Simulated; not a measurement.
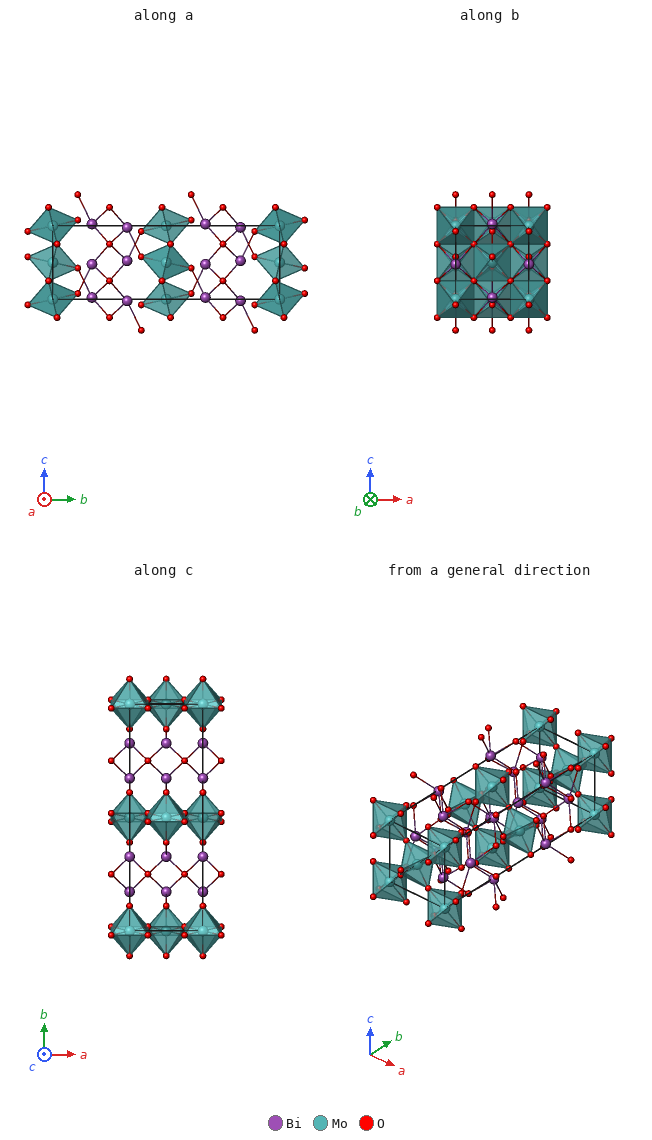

The crystal in a polyhedral representation, seen along the a axis, along the b axis, along the c axis and from a general direction. The conventional unit cell is outlined; an atom on or near a face, edge or corner is repeated at each equivalent position. A few atoms beyond the faces are included.

Cell constants: a = 5.375 Å, b = 16.629 Å, c = 5.386 Å, α = 90.00°, β = 90.00°, γ = 90.00°.

Treated as bonds: Bi–O up to 2.78 Å, Mo–O up to 2.39 Å (cut-off distances).

The composition is Bi2MoO6.

**What lattice type does the structure have?**

Base-centred orthorhombic.

**What are the neighbours of Bi?**

Each Bi has five O at about 2.2 to 2.4 Å.

**Describe the bonded network.**

The bonds build a three-dimensional framework.

**What shapes are drawn, and how do they link up?**

The polyhedra are MoO6 octahedra; they share corners.

The initial geometry was a structure listed in the Materials Project. Earlier steps of the study may have refined or changed the cell and positions. It went into a calculation with the program.

At this level of theory the cell isn't at rest (compressed, at 5 GPa), so its distances can differ from those at equilibrium, the more so the softer the solid.

Run time: the PBE band structure behind this (18 atoms in its input) needed 12 s on one NVIDIA H100 GPU, with 2 threads of AMD EPYC 7R13 (Zen 3). The host was shared with other jobs. The program was a development build.
